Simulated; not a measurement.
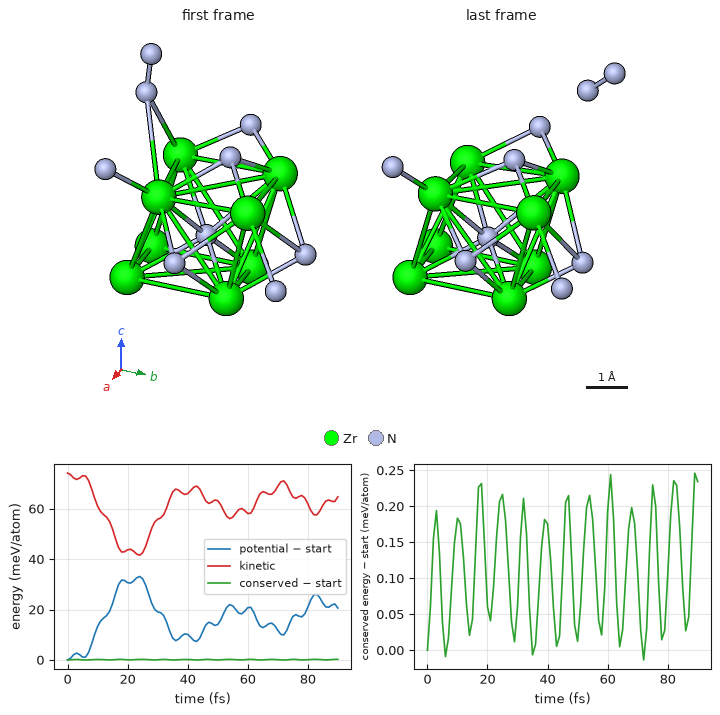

First-principles dynamics of N on ZrN(111) (17 atoms in the cell), 90 fs long. It starts from the last geometry of an earlier run, with fresh velocities. The picture is a ball-and-stick view of the simulation cell, with the vacuum cut short, seen slightly off an axis. Bonds to atoms that aren't drawn are left out.

Level of theory: DFT PBE, scalar-relativistic, plane waves, PAW. Set-up: plane-wave cutoff 420 eV; k-point mesh 2 × 2 × 1; Fermi-Dirac smearing 0.05 eV; spin collinear; low-accuracy preset; 4 atoms held fixed; Nosé-Hoover thermostat (NVT); set temperature 750 K; time step 1 fs; thermostat time 100.0 fs.

Question: How well is the energy conserved, and can the run be trusted?

Answer: The conserved quantity stays between −0.013 and 0.25 meV per atom of its start. A straight-line fit has a slope that amounts to +0.031 meV per atom over 90 fs (under 0.1 % of the mean kinetic energy), its mean offset in the second half is 0.2 %, and the ripple about the line is 0.9 % of the kinetic energy's fluctuation. With a drift under 2 % and a ripple under 7 %, the integration is accurate. Over the second half the temperature averages 635 K (spread ±38 K). The potential energy in the second half lies on average 17.7 meV per atom above the first frame.

Limits of the set-up: the k-point mesh may be coarse for a cell with partly filled bands; the program's low-accuracy preset was used; the periodic images lie only 6.5 Å apart, so the values are limited by the cell's size.

The run took 22 min on 2 threads of Intel(R) Xeon(R) 6975P-C (Granite Rapids) (shared host), peak memory 1.2 GiB.

PAW datasets: the set soft_1.
